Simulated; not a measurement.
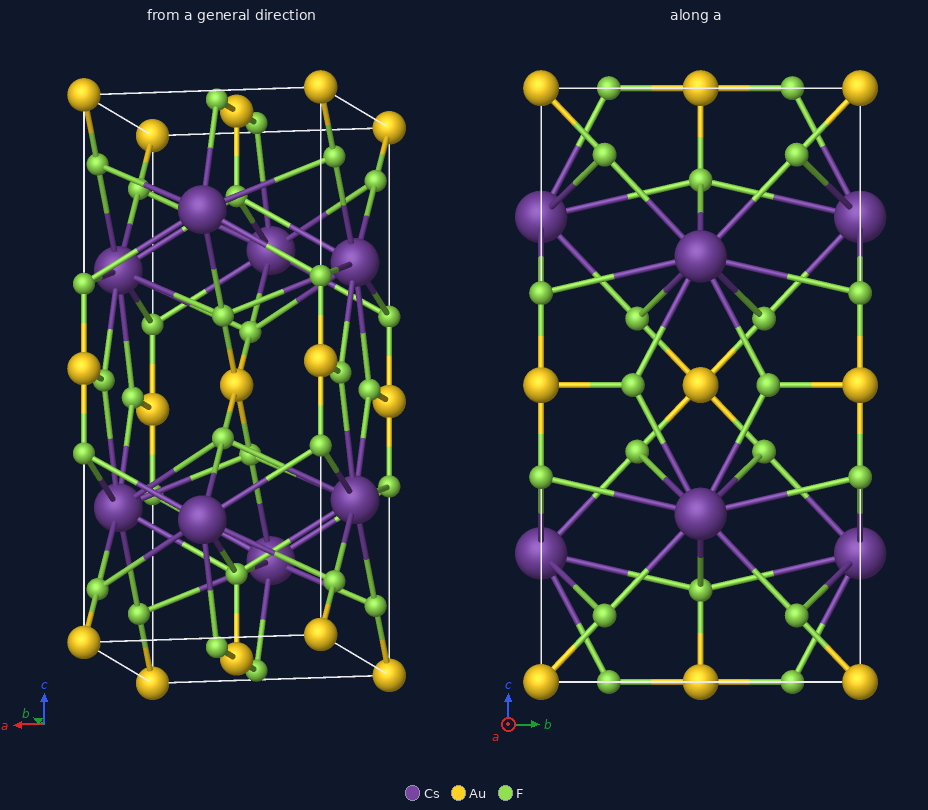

Structure drawing (ball-and-stick), viewed from a general direction and along the a axis. Thin lines show the conventional unit cell, with boundary atoms drawn in all their periodic places.

Cell parameters: a = 5.487 Å, b = 6.701 Å, c = 12.474 Å, α = 90.00°, β = 90.00°, γ = 90.00°.

Sticks mark Au–F up to 2.43 Å, Cs–F up to 3.78 Å (cut-off distances).

What ratio of elements does the structure have?

Answer. CsAuF₄. The cell holds 4 Cs, 4 Au, 16 F, counting shared atoms by their share.

What are the crystal system and the lattice centring?

Answer. Body-centred orthorhombic.

How many neighbours does Au have, and of what kind?

Answer. Each Au has four F in a square planar arrangement at about 1.9 Å.

How far does the bonding extend?

Answer. With all bonds counted the structure is a three-dimensional framework. Leaving out the bonds to Cs, what remains is separate AuF4 groups.

The starting point was a structure listed in the Materials Project. What is shown is the relaxed result from DFT, PBEsol, plane waves, PAW.

The PBEsol relaxation behind this (12 atoms in its input) took 40 s of wall time on one NVIDIA H100 GPU, with 2 threads of AMD EPYC 7R13 (Zen 3). The host was shared with other jobs. The program was a development build.
